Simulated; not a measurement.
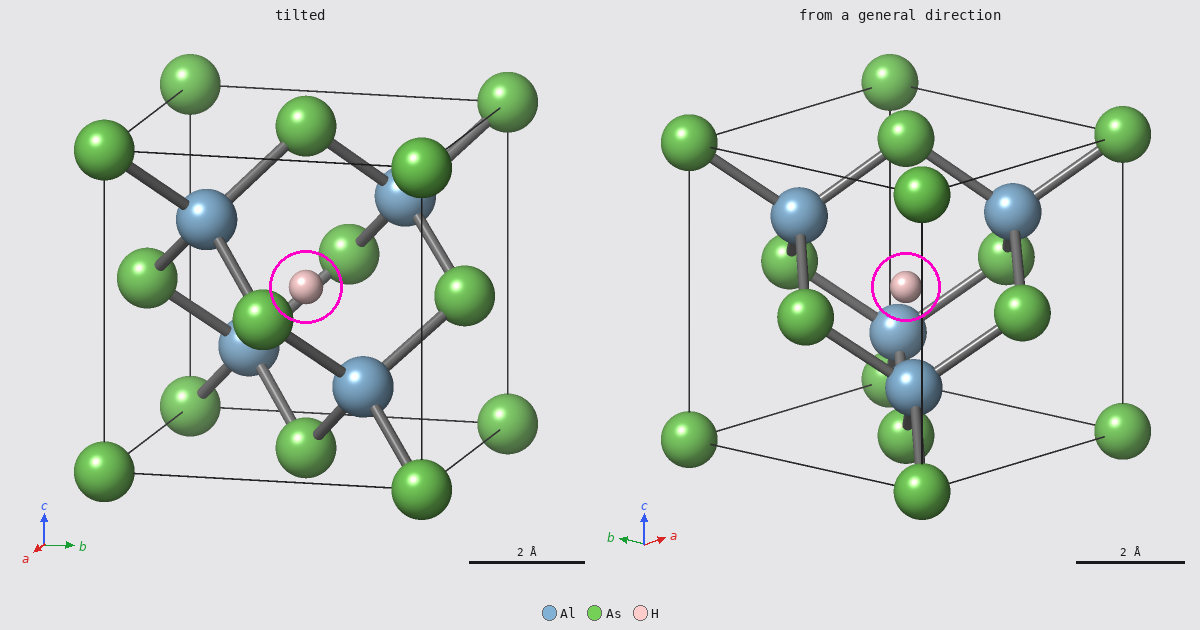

The image is a ball-and-stick drawing of a crystal, viewed slightly off an axis and from a general direction. The parallelepiped is the supercell. The host is AlAs, in a cell of 8 sites, and the cell is neutral. A ring marks the defect's site.

Q: What kind of defect was put in?

A: An interstitial hydrogen atom. It has no bonds drawn to it.

Computed with an electronic-structure code, DFT PBE, scalar-relativistic, plane waves, PAW. Settings: plane-wave cutoff 420 eV, a 3×3×3 grid in reciprocal space, Gaussian smearing of 0.01 eV, collinear spins.

Q: Does the defect carry a magnetic moment?

A: Yes, a net moment of 1.0 μB per cell in this solution, though bands are partly filled on the k-mesh, so it needn't be a moment of the defect.

The atoms were relaxed in the host's cell with DFT PBE, scalar-relativistic, plane waves, PAW.

The PBE relaxation behind this (9 atoms in its input) needed 8.9 s on 4 threads of Arm Neoverse V2, with a peak memory of 0.5 GiB. The machine was shared, and the program was a development build.
